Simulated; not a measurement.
## Run report: V₄N₄F, single-point calculation (part 2 of 3)

Continued. System: V₄N₄F (slab, 9 atoms in the cell). Method: DFT PBEsol, scalar-relativistic, plane waves, PAW, no spin polarisation; cutoff 420 eV, 10×10×1 k-mesh, Gaussian smearing of 0.1 eV. The structure derives from an entry of the Crystallography Open Database. It belongs to a series of runs on one base structure; here: F lifted by +1.20 A from its best place.

Geometry of the input (Å; fractional positions):
```
2.8799  0.0000  0.0000
0.0000  2.8799  0.0000
0.0000  0.0000  25.1093
V  0.5000  0.5000  0.3385
N  0.0000  0.0000  0.3385
V  0.0000  0.0000  0.4196
N  0.5000  0.5000  0.4196
V  0.5000  0.5000  0.5042
N  0.0000  0.0000  0.5018
V  0.0000  0.0000  0.5774
N  0.5000  0.5000  0.5876
F  0.8333  0.8333  0.6961
```

### The program's output, continued
```
SCF iter   1: F=—  HF=-13861.677356 eV  |F-HF|=—  |Δ(HF+E_count)|=         —  Δρ=6.14e-2  dr2=9.02e1  ethr=1.77e-3  p=-0.269 e·Å  D=-2.34e-1 V/Å  ΔV_dip=5.87 eV  dr2_dipole=4.55e1  V_vac-E_F(+/−)=10.14/4.28 eV  ⟨swp⟩=7.9  Hψ=7880  notcnv=0
efield: sawtooth ramp at fractional position 0.9973 (placed from the atoms, in the widest stretch of the axis that holds none; the zero of the levels goes with the place), width 0.0400; the density the first Hamiltonian is built on has a dipole p = -0.269 e·Å; the dipole correction subtracts the counter field D = -2.34e-1 V/Å, which shifts the + side's vacuum level by +5.87 eV against the − side's; the planar-averaged density in the ramp window peaks in size at 2.9e-5 e/Å³
preconditioner: auto → LDOS  [metal: Δε(μ)=0.052 eV  Ē_g=7.687 eV  σ=0.100 eV  W_gap=0.28  n_scr=46 (ndim 8)  ℏωp=17.6 eV  f_vac=0.552  D(μ)=6.39/eV (n_scr^D=46)  β→1.0]
SCF iter   2: F=—  HF=-13903.922434 eV  |F-HF|=—  |Δ(HF+E_count)|=    4.22e1  Δρ=3.00e-1  dr2=1.14e3  ethr=1.77e-3  p=-0.714 e·Å  D=-6.20e-1 V/Å  ΔV_dip=15.58 eV  dr2_dipole=5.01e2  V_vac-E_F(+/−)=18.57/2.99 eV  ⟨swp⟩=4.4  Hψ=3865  notcnv=0  defer=59  recentre
SCF iter   3: F=—  HF=-13862.723845 eV  |F-HF|=—  |Δ(HF+E_count)|=    4.12e1  Δρ=6.31e-2  dr2=8.55e1  ethr=1.77e-3  p=-0.205 e·Å  D=-1.78e-1 V/Å  ΔV_dip=4.47 eV  dr2_dipole=4.42e1  V_vac-E_F(+/−)=8.67/4.20 eV  ⟨swp⟩=3.5  Hψ=3738  notcnv=0  defer=59
SCF iter   4: F=—  HF=-13862.101430 eV  |F-HF|=—  |Δ(HF+E_count)|=   6.22e-1  Δρ=5.23e-2  dr2=5.76e1  ethr=1.77e-3  p=-0.214 e·Å  D=-1.86e-1 V/Å  ΔV_dip=4.66 eV  dr2_dipole=3.09e1  V_vac-E_F(+/−)=8.66/4.00 eV  ⟨swp⟩=1.4  Hψ=1787  notcnv=0  defer=67
SCF iter   5: F=—  HF=-13862.256772 eV  |F-HF|=—  |Δ(HF+E_count)|=   1.55e-1  Δρ=4.63e-2  dr2=3.10e1  ethr=1.77e-3  p=-0.187 e·Å  D=-1.63e-1 V/Å  ΔV_dip=4.09 eV  dr2_dipole=1.54e1  V_vac-E_F(+/−)=7.77/3.68 eV  ⟨swp⟩=2.1  Hψ=2099  notcnv=0  defer=76
SCF iter   6: F=—  HF=-13861.833959 eV  |F-HF|=—  |Δ(HF+E_count)|=   4.23e-1  Δρ=4.62e-2  dr2=2.58e1  ethr=1.77e-3  p=-0.222 e·Å  D=-1.93e-1 V/Å  ΔV_dip=4.84 eV  dr2_dipole=1.18e1  V_vac-E_F(+/−)=8.44/3.60 eV  ⟨swp⟩=1.2  Hψ=1515  notcnv=0  defer=70
SCF iter   7: F=—  HF=-13860.861762 eV  |F-HF|=—  |Δ(HF+E_count)|=   9.72e-1  Δρ=4.27e-2  dr2=2.19e1  ethr=1.77e-3  p=-0.283 e·Å  D=-2.45e-1 V/Å  ΔV_dip=6.16 eV  dr2_dipole=1.00e1  V_vac-E_F(+/−)=9.77/3.60 eV  ⟨swp⟩=1.6  Hψ=1782  notcnv=0  defer=69
SCF iter   8: F=—  HF=-13862.594831 eV  |F-HF|=—  |Δ(HF+E_count)|=    1.73e0  Δρ=1.99e-1  dr2=4.74e2  ethr=1.77e-3  p=-0.391 e·Å  D=-3.40e-1 V/Å  ΔV_dip=8.53 eV  dr2_dipole=2.11e2  V_vac-E_F(+/−)=11.50/2.97 eV  ⟨swp⟩=2.9  Hψ=2345  notcnv=0  defer=57  recentre
SCF iter   9: F=—  HF=-13861.697959 eV  |F-HF|=—  |Δ(HF+E_count)|=   8.97e-1  Δρ=4.59e-2  dr2=2.43e1  ethr=1.77e-3  p=-0.238 e·Å  D=-2.07e-1 V/Å  ΔV_dip=5.19 eV  dr2_dipole=1.07e1  V_vac-E_F(+/−)=8.76/3.58 eV  ⟨swp⟩=2.3  Hψ=2361  notcnv=0  defer=33
SCF iter  10: F=—  HF=-13862.147709 eV  |F-HF|=—  |Δ(HF+E_count)|=   4.50e-1  Δρ=4.52e-2  dr2=2.73e1  ethr=1.77e-3  p=-0.211 e·Å  D=-1.83e-1 V/Å  ΔV_dip=4.61 eV  dr2_dipole=1.27e1  V_vac-E_F(+/−)=8.22/3.61 eV  ⟨swp⟩=1.3  Hψ=1786  notcnv=0  defer=35
SCF iter  11: F=—  HF=-13863.859568 eV  |F-HF|=—  |Δ(HF+E_count)|=    1.71e0  Δρ=4.96e-2  dr2=3.31e1  ethr=1.77e-3  p=-0.120 e·Å  D=-1.04e-1 V/Å  ΔV_dip=2.62 eV  dr2_dipole=1.55e1  V_vac-E_F(+/−)=6.23/3.61 eV  ⟨swp⟩=2.0  Hψ=2146  notcnv=0  defer=56
SCF iter  12: F=—  HF=-13867.148352 eV  |F-HF|=—  |Δ(HF+E_count)|=    3.29e0  Δρ=5.51e-2  dr2=4.19e1  ethr=1.77e-3  p=0.044 e·Å  D=3.86e-2 V/Å  ΔV_dip=-0.97 eV  dr2_dipole=1.88e1  V_vac-E_F(+/−)=2.61/3.58 eV  ⟨swp⟩=2.9  Hψ=2632  notcnv=0  defer=70
SCF iter  13: F=—  HF=-13864.210435 eV  |F-HF|=—  |Δ(HF+E_count)|=    2.94e0  Δρ=5.05e-2  dr2=3.27e1  ethr=1.77e-3  p=-0.101 e·Å  D=-8.75e-2 V/Å  ΔV_dip=2.20 eV  dr2_dipole=1.47e1  V_vac-E_F(+/−)=5.78/3.58 eV  ⟨swp⟩=2.9  Hψ=2461  notcnv=0  defer=56
SCF iter  14: F=—  HF=-13864.533069 eV  |F-HF|=—  |Δ(HF+E_count)|=   3.23e-1  Δρ=5.04e-2  dr2=3.38e1  ethr=1.77e-3  p=-0.081 e·Å  D=-7.02e-2 V/Å  ΔV_dip=1.76 eV  dr2_dipole=1.53e1  V_vac-E_F(+/−)=5.35/3.59 eV  ⟨swp⟩=1.0  Hψ=1767  notcnv=0  defer=56
SCF iter  15: F=—  HF=-13866.357456 eV  |F-HF|=—  |Δ(HF+E_count)|=    1.82e0  Δρ=5.34e-2  dr2=3.90e1  ethr=1.77e-3  p=0.009 e·Å  D=7.64e-3 V/Å  ΔV_dip=-0.19 eV  dr2_dipole=1.74e1  V_vac-E_F(+/−)=3.38/3.57 eV  ⟨swp⟩=2.1  Hψ=2219  notcnv=0  defer=67
SCF iter  16: F=—  HF=-13865.410511 eV  |F-HF|=—  |Δ(HF+E_count)|=   9.47e-1  Δρ=5.02e-2  dr2=3.80e1  ethr=1.77e-3  p=-0.026 e·Å  D=-2.25e-2 V/Å  ΔV_dip=0.57 eV  dr2_dipole=1.77e1  V_vac-E_F(+/−)=4.16/3.60 eV  ⟨swp⟩=1.8  Hψ=1796  notcnv=0  defer=64
SCF iter  17: F=—  HF=-13863.515022 eV  |F-HF|=—  |Δ(HF+E_count)|=    1.90e0  Δρ=6.15e-2  dr2=4.12e1  ethr=1.77e-3  p=-0.163 e·Å  D=-1.42e-1 V/Å  ΔV_dip=3.56 eV  dr2_dipole=2.44e-2  V_vac-E_F(+/−)=6.48/2.92 eV  ⟨swp⟩=2.8  Hψ=2436  notcnv=0  defer=55
SCF iter  18: F=—  HF=-13872.777036 eV  |F-HF|=—  |Δ(HF+E_count)|=    9.26e0  Δρ=3.02e-1  dr2=1.37e3  ethr=1.77e-3  p=-0.455 e·Å  D=-3.96e-1 V/Å  ΔV_dip=9.94 eV  dr2_dipole=6.94e2  V_vac-E_F(+/−)=12.44/2.51 eV  ⟨swp⟩=3.6  Hψ=3230  notcnv=0  defer=61  recentre
SCF iter  19: F=—  HF=-13861.360607 eV  |F-HF|=—  |Δ(HF+E_count)|=    1.14e1  Δρ=4.18e-2  dr2=2.41e1  ethr=1.77e-3  p=-0.255 e·Å  D=-2.22e-1 V/Å  ΔV_dip=5.57 eV  dr2_dipole=1.12e1  V_vac-E_F(+/−)=9.20/3.63 eV  ⟨swp⟩=2.5  Hψ=2812  notcnv=0  defer=51
SCF iter  20: F=—  HF=-13864.046306 eV  |F-HF|=—  |Δ(HF+E_count)|=    2.69e0  Δρ=4.86e-2  dr2=3.45e1  ethr=1.77e-3  p=-0.098 e·Å  D=-8.50e-2 V/Å  ΔV_dip=2.13 eV  dr2_dipole=1.64e1  V_vac-E_F(+/−)=5.77/3.64 eV  ⟨swp⟩=2.4  Hψ=2371  notcnv=0  defer=55
SCF iter  21: F=—  HF=-13863.550652 eV  |F-HF|=—  |Δ(HF+E_count)|=   4.96e-1  Δρ=4.59e-2  dr2=3.20e1  ethr=1.77e-3  p=-0.122 e·Å  D=-1.06e-1 V/Å  ΔV_dip=2.67 eV  dr2_dipole=1.51e1  V_vac-E_F(+/−)=6.29/3.62 eV  ⟨swp⟩=1.0  Hψ=1758  notcnv=0  defer=53
SCF iter  22: F=—  HF=-13864.006774 eV  |F-HF|=—  |Δ(HF+E_count)|=   4.56e-1  Δρ=4.74e-2  dr2=3.37e1  ethr=1.77e-3  p=-0.099 e·Å  D=-8.60e-2 V/Å  ΔV_dip=2.16 eV  dr2_dipole=1.59e1  V_vac-E_F(+/−)=5.78/3.62 eV  ⟨swp⟩=1.0  Hψ=1661  notcnv=0  defer=59
SCF iter  23: F=—  HF=-13863.214499 eV  |F-HF|=—  |Δ(HF+E_count)|=   7.92e-1  Δρ=4.39e-2  dr2=3.23e1  ethr=1.77e-3  p=-0.136 e·Å  D=-1.18e-1 V/Å  ΔV_dip=2.96 eV  dr2_dipole=1.57e1  V_vac-E_F(+/−)=6.63/3.67 eV  ⟨swp⟩=1.4  Hψ=1568  notcnv=0  defer=57
SCF iter  24: F=—  HF=-13864.513747 eV  |F-HF|=—  |Δ(HF+E_count)|=    1.30e0  Δρ=4.91e-2  dr2=3.53e1  ethr=1.77e-3  p=-0.074 e·Å  D=-6.41e-2 V/Å  ΔV_dip=1.61 eV  dr2_dipole=1.66e1  V_vac-E_F(+/−)=5.22/3.62 eV  ⟨swp⟩=2.0  Hψ=2058  notcnv=0  defer=61
SCF iter  25: F=—  HF=-13866.250997 eV  |F-HF|=—  |Δ(HF+E_count)|=    1.74e0  Δρ=5.23e-2  dr2=4.11e1  ethr=1.77e-3  p=0.014 e·Å  D=1.20e-2 V/Å  ΔV_dip=-0.30 eV  dr2_dipole=1.94e1  V_vac-E_F(+/−)=3.32/3.62 eV  ⟨swp⟩=2.2  Hψ=2200  notcnv=0  defer=64
SCF iter  26: F=—  HF=-13865.386009 eV  |F-HF|=—  |Δ(HF+E_count)|=   8.65e-1  Δρ=5.50e-2  dr2=2.82e1  ethr=1.77e-3  p=-0.038 e·Å  D=-3.26e-2 V/Å  ΔV_dip=0.82 eV  dr2_dipole=5.38e0  V_vac-E_F(+/−)=4.14/3.32 eV  ⟨swp⟩=2.2  Hψ=1952  notcnv=0  defer=55
SCF iter  27: F=—  HF=-13863.712815 eV  |F-HF|=—  |Δ(HF+E_count)|=    1.67e0  Δρ=5.87e-2  dr2=2.38e1  ethr=1.77e-3  p=-0.129 e·Å  D=-1.12e-1 V/Å  ΔV_dip=2.82 eV  dr2_dipole=3.63e0  V_vac-E_F(+/−)=6.09/3.27 eV  ⟨swp⟩=2.5  Hψ=2253  notcnv=0  defer=64
SCF iter  28: F=—  HF=-13882.491777 eV  |F-HF|=—  |Δ(HF+E_count)|=    1.88e1  Δρ=2.96e-1  dr2=1.23e3  ethr=1.77e-3  p=-0.518 e·Å  D=-4.50e-1 V/Å  ΔV_dip=11.31 eV  dr2_dipole=5.69e2  V_vac-E_F(+/−)=13.89/2.58 eV  ⟨swp⟩=4.5  Hψ=4216  notcnv=0  defer=63  recentre
SCF iter  29: F=—  HF=-13862.785575 eV  |F-HF|=—  |Δ(HF+E_count)|=    1.97e1  Δρ=4.34e-2  dr2=2.85e1  ethr=1.77e-3  p=-0.159 e·Å  D=-1.38e-1 V/Å  ΔV_dip=3.48 eV  dr2_dipole=1.32e1  V_vac-E_F(+/−)=7.07/3.59 eV  ⟨swp⟩=3.6  Hψ=3201  notcnv=0  defer=53
SCF iter  30: F=—  HF=-13862.382553 eV  |F-HF|=—  |Δ(HF+E_count)|=   4.03e-1  Δρ=4.28e-2  dr2=2.77e1  ethr=1.77e-3  p=-0.190 e·Å  D=-1.65e-1 V/Å  ΔV_dip=4.14 eV  dr2_dipole=1.27e1  V_vac-E_F(+/−)=7.75/3.61 eV  ⟨swp⟩=1.1  Hψ=1769  notcnv=0  defer=52
SCF iter  31: F=—  HF=-13860.685089 eV  |F-HF|=—  |Δ(HF+E_count)|=    1.70e0  Δρ=7.03e-2  dr2=4.25e1  ethr=1.77e-3  p=-0.347 e·Å  D=-3.01e-1 V/Å  ΔV_dip=7.57 eV  dr2_dipole=1.97e1  V_vac-E_F(+/−)=10.86/3.30 eV  ⟨swp⟩=2.8  Hψ=2315  notcnv=0  defer=64
SCF iter  32: F=—  HF=-13861.433194 eV  |F-HF|=—  |Δ(HF+E_count)|=   7.48e-1  Δρ=3.98e-2  dr2=2.42e1  ethr=1.27e-6  p=-0.246 e·Å  D=-2.14e-1 V/Å  ΔV_dip=5.36 eV  dr2_dipole=1.11e1  V_vac-E_F(+/−)=8.96/3.60 eV  ⟨swp⟩=9.3  Hψ=12550  notcnv=0
Mixer restart at iter 32: flushing history
iteration 32: the SCF's residuals had fallen too slowly under its mixing. It goes on by minimising its free energy, and can end on another state than longer mixing would; under `scf.algorithm: density_mixing` no SCF does so, but by `scf.convergence.dm_fallback`
SCF iter  33: F=—  HF=-13862.235330 eV  |F-HF|=—  |Δ(HF+E_count)|=   8.02e-1  Δρ=1.67e-1  dr2=4.73e2  ethr=1.27e-6  p=-0.428 e·Å  D=-3.72e-1 V/Å  ΔV_dip=9.34 eV  dr2_dipole=2.64e2  V_vac-E_F(+/−)=11.92/2.58 eV  ⟨swp⟩=10.7  Hψ=19310  notcnv=0
SCF iter  34: F=—  HF=-13860.382766 eV  |F-HF|=—  |Δ(HF+E_count)|=    1.85e0  Δρ=1.27e-2  dr2=9.56e-1  ethr=1.27e-6  p=-0.336 e·Å  D=-2.92e-1 V/Å  ΔV_dip=7.32 eV  dr2_dipole=6.60e-2  V_vac-E_F(+/−)=10.88/3.56 eV  ⟨swp⟩=10.5  Hψ=12987  notcnv=0
SCF iter  35: F=—  HF=-13860.353438 eV  |F-HF|=—  |Δ(HF+E_count)|=   2.93e-2  Δρ=1.55e-3  dr2=2.72e-2  ethr=1.27e-6  p=-0.341 e·Å  D=-2.96e-1 V/Å  ΔV_dip=7.44 eV  dr2_dipole=1.01e-2  V_vac-E_F(+/−)=10.94/3.51 eV  ⟨swp⟩=8.7  Hψ=9734  notcnv=0
SCF iter  36: F=—  HF=-13860.352932 eV  |F-HF|=—  |Δ(HF+E_count)|=   5.06e-4  Δρ=2.11e-4  dr2=1.26e-4  ethr=1.27e-6  p=-0.341 e·Å  D=-2.97e-1 V/Å  ΔV_dip=7.45 eV  dr2_dipole=2.34e-5  V_vac-E_F(+/−)=10.96/3.51 eV  ⟨swp⟩=6.2  Hψ=7504  notcnv=0
SCF iter  37: F=—  HF=-13860.352922 eV  |F-HF|=—  |Δ(HF+E_count)|=   1.08e-5  Δρ=4.41e-5  dr2=2.14e-5  ethr=1.60e-7  p=-0.341 e·Å  D=-2.97e-1 V/Å  ΔV_dip=7.45 eV  dr2_dipole=1.05e-5  V_vac-E_F(+/−)=10.96/3.51 eV  ⟨swp⟩=2.9  Hψ=3783  notcnv=0
SCF iter  38: F=—  HF=-13860.352922 eV  |F-HF|=—  |Δ(HF+E_count)|=   7.15e-8  Δρ=3.73e-6  dr2=4.24e-8  ethr=1.27e-10  p=-0.341 e·Å  D=-2.97e-1 V/Å  ΔV_dip=7.45 eV  dr2_dipole=9.75e-9  V_vac-E_F(+/−)=10.96/3.51 eV  ⟨swp⟩=14.0  Hψ=13744  notcnv=0
SCF iter  39: F=-13860.352922 eV  HF=-13860.352922 eV  |F-HF|=1.19e-9  |Δ(HF+E_count)|=   7.31e-9  Δρ=8.44e-7  dr2=1.35e-9  ethr=5.37e-11  p=-0.341 e·Å  D=-2.97e-1 V/Å  ΔV_dip=7.45 eV  dr2_dipole=7.29e-12  V_vac-E_F(+/−)=10.96/3.51 eV  ⟨swp⟩=10.5  Hψ=12176  notcnv=0
SCF iter  40: F=-13860.352922 eV  HF=-13860.352922 eV  |F-HF|=1.27e-9  |Δ(HF+E_count)|=  1.09e-11  Δρ=8.44e-7  dr2=1.35e-9  ethr=1.70e-12  p=-0.341 e·Å  D=-2.97e-1 V/Å  ΔV_dip=7.45 eV  dr2_dipole=7.29e-12  V_vac-E_F(+/−)=10.96/3.51 eV  ⟨swp⟩=8.7  Hψ=12582  notcnv=0
SCF 1 converged in 40 iterations: F = -13860.352922 eV  dr2 = 1.35e-9
  greatest PAW one-centre occupation: 1.000 electrons in one spin orbital (limit 2), on the V atom at site 6 (counted from 0), in its partial waves of l = 0
```

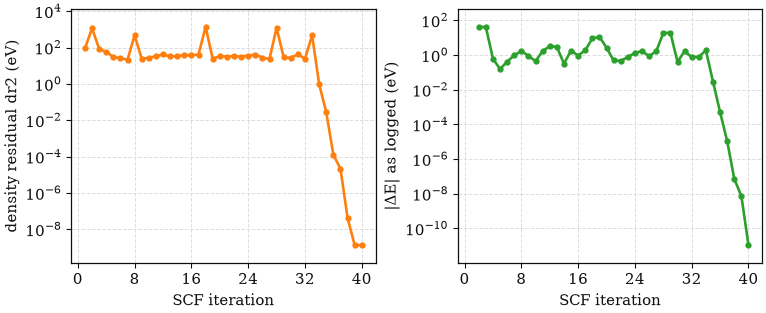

Figure 1. Convergence of the self-consistent field: density residual dr2 and size of the energy change against the SCF iteration. The residual falls unevenly and jumps up by a factor of two or more 5 times on the way down.

```
WARN: The output density's exchange-correlation potential varies sharply where the density is thin. Do not read a vacuum level from v_tot or v_xc, or from such a field of the output density. On a cell that repeats whose density bears no net charge and no dipole along the vacuum's axis use v_es (v_loc + v_h of the components); under efield.dipole_correction with no amplitude use v_es + v_field, which holds any external_charges[].barrier, or the levels of the report's work_function block, which leave it out; under a non-zero efield.amplitude the vacuum is tilted and has no level; on a cell that repeats and bears such a dipole with no correction it is tilted too, and efield.dipole_correction with no amplitude gives each side of its ramp a level where efield: is served; in a cell that repeats whose density bears a net charge (total_charge, or a fill off its count) it is curved and has none; of a slab under crystal.periodic whose density bears no net charge use v_es, which has a level on each side, short of where the two are joined; of another it falls or rises all the way out and has none; of a slab beside external_charges read slab_vacuum_level instead, which it has where they leave it neutral. The grid or the basis barely resolves most such structure, and the values can differ between equally converged runs; as a rule a tighter scf.convergence.dr2_threshold does not remove it. Where the density itself ripples (under the LDA too) a higher basis.ecutwfc lessens it. The files hold the spikes' plane waves up to the density's cutoff. Files: v_tot_of_output_density and the like, and their columns of v_z.tsv (output.write_potential); v_xc_of_output_density and the like, and their columns of v_comp_z.tsv (output.write_potential_components). Measured: with its Gaussian average of σ = 0.25 Å subtracted twice, the exchange-correlation potential is over 0.1 eV at 60 of the grid points where the equally averaged density (valence and model cores) is under 1e-3 e/Å³, and 0.341 eV at the most among them, at an averaged density of 1.3e-6 e/Å³. The input density's (outcome.potential() and, of a run that writes arrays, v_tot and v_xc) is over 0.1 eV, so measured, at 60 points of its own thin density, 0.341 eV at the most. See output.write_potential in the manual, Limitations
SCF converged after 40 iterations
Free energy (F): -13860.352922 eV
Harris-Foulkes:  -13860.352922 eV  (|F-HF|=1.27e-9)
Internal energy: -13860.296851 eV  (E = F + TS)
E sigma→0 (E₀):  -13860.324886 eV
Entropy (-TS):   -0.056070 eV (-6.230 meV/atom)
Fermi energy:    1.478216 eV
Dipole field:    D = -0.296607 V/Å  (p = -0.341364 e·Å, saw-weighted, corrected)
Work function:   Φ+ = 10.9597 eV   Φ− = 3.5122 eV
Levels:          The Fermi level and band energies are counted from a zero that moves with the ramp; work functions are not
--- Per-component energies (eV) ---
  E_band       = -1644.170245
  E_kinetic    = 2067.893520
  E_local      = -115238.699032  (includes V_loc(G=0)·N_el)
  E_nonlocal   = 74.405808
  E_hartree    = 56730.427386
  E_xc         = -833.428331
  E_vxc        = -1063.326475  (∫ρ·V_xc dr)
  E_paw        = -5023.937768  (= ΣΔE_a)
  E_vpaw       = -924.249468  (= ΣTr[D̂ρ^β])
  E_aug_tail   = 0.003392  (compensation charges beyond the density's cutoff)
  E_efield     = 0.050625  (sawtooth field / dipole correction)
  E_vefield    = -21.051410  (∫n·V_field dr)
  E_ewald      = 48362.233993
  E_core_change = 0.753554  (= ΣΔE_core)
  E_smearing   = -0.056070  (= −TS)
  E_closure    = 0.000000  (closes the sum)
  Σ components = -13860.352922   (vs F -13860.352922, Δ=0.00e0)
```

Run time: the PBEsol single point behind this (9 atoms in its input) took 3.3 min of wall time on 2 threads of Arm Neoverse V2, with a peak memory of 0.94 GiB. The command was `dft run input.yaml --threads 2 --pin off --max-ram 5120MiB --backend cpu --events-out ev --progress --plain --runs-dir out`. The host was shared, so the time is rough. The program was a development build.
